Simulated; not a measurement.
## What a change does: geometry relaxation on Hf3Te2

System: Hf3Te2 (I4/mmm, 5 atoms in the cell).
Method of the first run: DFT BLYP + D3(BJ), scalar-relativistic, plane waves, PAW, no spin polarisation.

The structure derives from a Materials Project entry. Text and figures count atoms from 1; the logs count them from 0 in places.

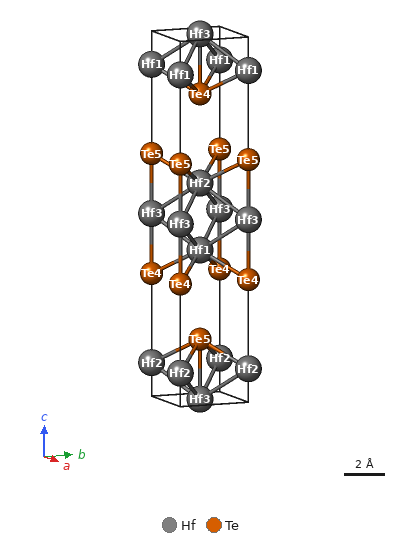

**Figure 1.** The input geometry (ball-and-stick view of the cell 2 times as large as that of the calculation, set on its symmetry axes, seen slightly off an axis; atoms are numbered from 1 in the order of the input). An atom can appear more than once, as a periodic image.

## Input, the first run
```yaml
crystal:
  lattice:
    - [-1.8512659242, 1.8512659242, 9.2632423291]
    - [1.8512659242, -1.8512659242, 9.2632423291]
    - [1.8512659242, 1.8512659242, -9.2632423291]
  atoms:
    - { symbol: Hf, position: [0.9083210028, 0.9083210028, 0.0] }
    - { symbol: Hf, position: [0.0916789972, 0.0916789972, 0.0] }
    - { symbol: Hf, position: [0.5, 0.5, 0.0] }
    - { symbol: Te, position: [0.3358298398, 0.3358298398, 0.0] }
    - { symbol: Te, position: [0.6641701602, 0.6641701602, 0.0] }
basis:
  ecutwfc: 420
  ecutrho_ratio: 4
kpoints:
  mp_grid: { grid: [10, 10, 10] }
hamiltonian:
  xc: blyp
  dispersion: d3bj
scf:
  occupations: { method: gaussian, width: 0.05 }
output:
  forces: true
  stress: true
  eigenvalues: true
relax:
  f_tol: 0.02
  max_steps: 40
  cell: { stress_tol: 0.2, fix: [volume] }
```

Launched with:
```bash
dft run input.yaml --threads 4 --pin off --max-ram 8192MiB --backend cpu --events-out ev --progress --plain --runs-dir out
```

Hardware: 4 threads of Arm Neoverse V2, 24 GiB of memory available, shared host.

## Output, shortened to warnings, some set-up lines, iterations and results (the first run)
```
Basis set: ecut = 420 eV, 2499 PW (Γ), FFT grids on a1+a3, a2+a3, a3, exchange–correlation on 50×50×144 points (8 copies of the dense FFT grid, shifted against one another)
Symmetry: 16 space group operations
k-points: 102 of 1000
Initial density: superposition of atomic densities (neutral atoms: chi_scale 0, normalization atom), corrected by the library's trained network
[...]
SCF iter   1: F=—  HF=-61237.574928 eV  |F-HF|=—  |Δ(HF+E_count)|=         —  Δρ=6.70e-3  dr2=9.53e-2  ethr=1.77e-3  ⟨swp⟩=6.0  Hψ=22306  notcnv=0  defer=28
SCF iter   2: F=—  HF=-61237.579973 eV  |F-HF|=—  |Δ(HF+E_count)|=   5.04e-3  Δρ=2.99e-3  dr2=9.81e-2  ethr=8.67e-5  ⟨swp⟩=2.8  Hψ=12109  notcnv=0  defer=422
SCF iter   3: F=—  HF=-61237.574490 eV  |F-HF|=—  |Δ(HF+E_count)|=   5.48e-3  Δρ=2.40e-3  dr2=6.06e-2  ethr=8.67e-5  ⟨swp⟩=2.6  Hψ=12330  notcnv=0  defer=422
SCF iter   4: F=—  HF=-61237.567378 eV  |F-HF|=—  |Δ(HF+E_count)|=   7.11e-3  Δρ=8.87e-4  dr2=5.34e-3  ethr=5.51e-5  ⟨swp⟩=2.0  Hψ=7789  notcnv=0  defer=422
SCF iter   5: F=—  HF=-61237.566324 eV  |F-HF|=—  |Δ(HF+E_count)|=   1.05e-3  Δρ=2.07e-4  dr2=5.94e-4  ethr=4.86e-6  ⟨swp⟩=2.0  Hψ=9850  notcnv=0  defer=412
[... 27 lines ...]
SCF iter   3: F=—  HF=-61237.576074 eV  |F-HF|=—  |Δ(HF+E_count)|=   7.06e-9  Δρ=2.28e-6  dr2=4.66e-8  ethr=1.00e-12  ⟨swp⟩=7.6  Hψ=31748  notcnv=0
SCF iter   4: F=—  HF=-61237.576074 eV  |F-HF|=—  |Δ(HF+E_count)|=   7.16e-9  Δρ=3.72e-7  dr2=9.23e-10  ethr=1.12e-11  ⟨swp⟩=2.0  Hψ=12138  notcnv=0
SCF iter   5: F=-61237.576074 eV  HF=-61237.576074 eV  |F-HF|=1.02e-10  |Δ(HF+E_count)|=  1.24e-10  Δρ=1.46e-7  dr2=4.49e-11  ethr=1.00e-12  ⟨swp⟩=4.2  Hψ=21649  notcnv=0
SCF 4 converged in 5 iterations: F = -61237.576074 eV  dr2 = 4.49e-11
relax step   4: F+E_penalty+E_count = -61237.57607387 eV  Δ(F+E_penalty+E_count) = -7.266e-6 eV  max|allowed force component| = 1.556e-2 eV/Å  Δτ_max = 0.0000 Å  P = -3.605 …
basis re-selected at this cell: Δ(F+E_penalty+E_count) = -7.266e-6 eV, ΔP = -0.000 GPa vs the last step (what re-selecting the basis moved, of the pressure what is left beyond the Pulay correction that the steps carried, after the strain that the cell walked since its last selection, with what the …
SCF converged after 5 iterations
Free energy (F): -61237.576074 eV
Harris-Foulkes:  -61237.576074 eV  (|F-HF|=1.02e-10)
Internal energy: -61237.574052 eV  (E = F + TS)
E sigma→0 (E₀):  -61237.575063 eV
Entropy (-TS):   -0.002022 eV (-0.404 meV/atom)
Fermi energy:    15.919307 eV
--- Per-component energies (eV) ---
  E_band       = -512.782037
  E_kinetic    = 1636.935848
  E_local      = -23294.403443  (includes V_loc(G=0)·N_el)
  E_nonlocal   = -4362.560876
  E_hartree    = 11484.784996
  E_xc         = -1137.955695
  E_vxc        = -988.883026  (∫ρ·V_xc dr)
  E_paw        = -30226.283225  (= ΣΔE_a)
  E_vpaw       = 3526.559820  (= ΣTr[D̂ρ^β])
  E_aug_tail   = -0.000361  (compensation charges beyond the density's cutoff)
  E_ewald      = -15332.693630
  E_disp       = -5.587371  (pairwise vdW)
  E_core_change = 0.189704  (= ΣΔE_core)
  E_smearing   = -0.002022  (= −TS)
  E_closure    = 0.000000  (closes the sum)
  Σ components = -61237.576074   (vs F -61237.576074, Δ=0.00e0)
--- Forces (eV/Å), atoms counted from 1 ---
  atom   1  Hf     0.00000000     0.00000000    -0.01555552
  atom   2  Hf     0.00000000     0.00000000     0.01555552
  atom   3  Hf    -0.00000000     0.00000000     0.00000000
  atom   4  Te     0.00000000     0.00000000     0.01459490
  atom   5  Te     0.00000000     0.00000000    -0.01459490
  max |Σ_I F_I| component: 6.07e-18 eV/Å
--- Stress (GPa, compression-positive) ---
       -3.581332      -0.000000       0.000000
       -0.000000      -3.581332       0.000000
        0.000000       0.000000      -3.651983
  P = ⅓ Tr σ = -3.6049 GPa (-36.049 kbar)
--- Relaxed structure (3 steps of the walk, 2 accepted, 1 SCFs on fresh bases) ---
  F+E_penalty+E_count = -61237.57607387 eV   max|allowed force component| = 1.556e-2 eV/Å   (the final SCF, on the basis selected at the relaxed cell)
[...]
```

For the second run the input was changed thus:
```diff
-  xc: blyp
-  dispersion: d3bj
+  xc: lda
```

Predict how the results change.

The total energies belong to different models, so their difference says nothing on which is more stable or more accurate. The pressure goes from −3.60 to −2.00 GPa. The functional changes from BLYP to LDA. The SCF takes 32 iterations over all geometry steps against 29.

## Output, shortened to warnings, some set-up lines, iterations and results (the second run)
```
Basis set: ecut = 420 eV, 2499 PW (Γ), FFT grids on a1+a3, a2+a3, a3
Symmetry: 16 space group operations
k-points: 102 of 1000
Initial density: superposition of atomic densities (neutral atoms: chi_scale 0, normalization atom), corrected by the library's trained network
[...]
SCF iter   1: F=—  HF=-60088.025800 eV  |F-HF|=—  |Δ(HF+E_count)|=         —  Δρ=6.02e-3  dr2=1.77e-1  ethr=1.77e-3  ⟨swp⟩=6.0  Hψ=22207  notcnv=0  defer=28
SCF iter   2: F=—  HF=-60088.161826 eV  |F-HF|=—  |Δ(HF+E_count)|=   1.36e-1  Δρ=9.18e-3  dr2=1.32e0  ethr=1.61e-4  ⟨swp⟩=3.0  Hψ=14494  notcnv=0  defer=400
SCF iter   3: F=—  HF=-60088.005125 eV  |F-HF|=—  |Δ(HF+E_count)|=   1.57e-1  Δρ=1.48e-3  dr2=1.06e-2  ethr=1.61e-4  ⟨swp⟩=3.5  Hψ=13191  notcnv=0  defer=400
SCF iter   4: F=—  HF=-60088.003430 eV  |F-HF|=—  |Δ(HF+E_count)|=   1.70e-3  Δρ=4.76e-4  dr2=4.33e-4  ethr=9.68e-6  ⟨swp⟩=2.0  Hψ=13705  notcnv=0  defer=384
SCF iter   5: F=—  HF=-60088.003255 eV  |F-HF|=—  |Δ(HF+E_count)|=   1.75e-4  Δρ=8.38e-5  dr2=1.15e-5  ethr=3.93e-7  ⟨swp⟩=2.0  Hψ=11724  notcnv=0  defer=384
[... 32 lines ...]
SCF iter   3: F=—  HF=-60088.071481 eV  |F-HF|=—  |Δ(HF+E_count)|=   1.24e-7  Δρ=1.14e-5  dr2=1.42e-6  ethr=1.93e-10  ⟨swp⟩=2.4  Hψ=12181  notcnv=0  recentre
SCF iter   4: F=—  HF=-60088.071481 eV  |F-HF|=—  |Δ(HF+E_count)|=   1.82e-7  Δρ=2.62e-6  dr2=2.24e-8  ethr=1.93e-10  ⟨swp⟩=2.1  Hψ=12148  notcnv=0
SCF iter   5: F=-60088.071481 eV  HF=-60088.071481 eV  |F-HF|=2.40e-10  |Δ(HF+E_count)|=  6.84e-10  Δρ=6.08e-7  dr2=1.15e-10  ethr=1.00e-12  ⟨swp⟩=4.2  Hψ=29195  notcnv=0
SCF 5 converged in 5 iterations: F = -60088.071481 eV  dr2 = 1.15e-10
relax step   5: F+E_penalty+E_count = -60088.07148104 eV  Δ(F+E_penalty+E_count) = -2.838e-6 eV  max|allowed force component| = 6.539e-3 eV/Å  Δτ_max = 0.0000 Å  P = -2.002 …
basis re-selected at this cell: Δ(F+E_penalty+E_count) = -2.838e-6 eV, ΔP = +0.000 GPa vs the last step (what re-selecting the basis moved, of the pressure what is left beyond the Pulay correction that the steps carried, after the strain that the cell walked since its last selection, with what the …
SCF converged after 5 iterations
Free energy (F): -60088.071481 eV
Harris-Foulkes:  -60088.071481 eV  (|F-HF|=2.40e-10)
Internal energy: -60088.070748 eV  (E = F + TS)
E sigma→0 (E₀):  -60088.071114 eV
Entropy (-TS):   -0.000733 eV (-0.147 meV/atom)
Fermi energy:    15.047251 eV
--- Per-component energies (eV) ---
  E_band       = -595.550062
  E_kinetic    = 1641.752254
  E_local      = -25759.005363  (includes V_loc(G=0)·N_el)
  E_nonlocal   = -4307.778687
  E_hartree    = 12681.052605
  E_xc         = -1142.444531
  E_vxc        = -1012.377700  (∫ρ·V_xc dr)
  E_paw        = -29077.087692  (= ΣΔE_a)
  E_vpaw       = 3479.755643  (= ΣTr[D̂ρ^β])
  E_aug_tail   = -0.000361  (compensation charges beyond the density's cutoff)
  E_ewald      = -14133.288022
  E_core_change = 8.729050  (= ΣΔE_core)
  E_smearing   = -0.000733  (= −TS)
  E_closure    = -0.000000  (closes the sum)
  Σ components = -60088.071481   (vs F -60088.071481, Δ=0.00e0)
--- Forces (eV/Å), atoms counted from 1 ---
  atom   1  Hf     0.00000000    -0.00000000    -0.00217079
  atom   2  Hf    -0.00000000     0.00000000     0.00217079
  atom   3  Hf    -0.00000000    -0.00000000     0.00000000
  atom   4  Te    -0.00000000     0.00000000     0.00653923
  atom   5  Te     0.00000000     0.00000000    -0.00653923
  max |Σ_I F_I| component: 3.47e-18 eV/Å
--- Stress (GPa, compression-positive) ---
       -2.000892      -0.000000      -0.000000
       -0.000000      -2.000892      -0.000000
        0.000000      -0.000000      -2.004211
  P = ⅓ Tr σ = -2.0020 GPa (-20.020 kbar)
--- Relaxed structure (4 steps of the walk, 4 accepted, 1 SCFs on fresh bases) ---
  F+E_penalty+E_count = -60088.07148104 eV   max|allowed force component| = 6.539e-3 eV/Å   (the final SCF, on the basis selected at the relaxed cell)
  cell:  # Å, volume = 126.9874 Å³
    - [-1.8286951422621154, 1.8286951422621154, 9.493317753534663]
    - [1.8286951422621154, -1.8286951422621154, 9.493317753534663]
    - [1.8286951422621154, 1.8286951422621154, -9.493317753534663]
  atoms:
[...]
```

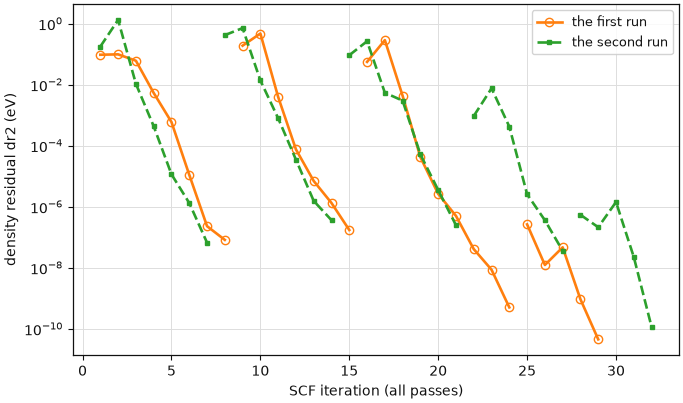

**Figure 2.** Convergence of the two runs: density residual dr2 against the SCF iteration. A break in a curve parts two SCF passes. The first run takes 29 iterations in all, and the second run takes 32.

## The two runs side by side

```tsv
quantity	the first run	the second run
outcome	converged	converged
free energy per atom (eV)	−12247.5152	−12017.6143
energy per atom, smearing taken to zero (eV)	−12247.5150	−12017.6142
gap on the mesh (eV)	0.00	0.00
pressure (GPa)	−3.60	−2.00
largest force (eV/Å)	0.016	0.007
SCF iterations	29	32
irreducible k-points	102	102
wall time (shared host)	50 s	60 s
```

For both runs: Spin–orbit coupling is left out, which matters for Hf.
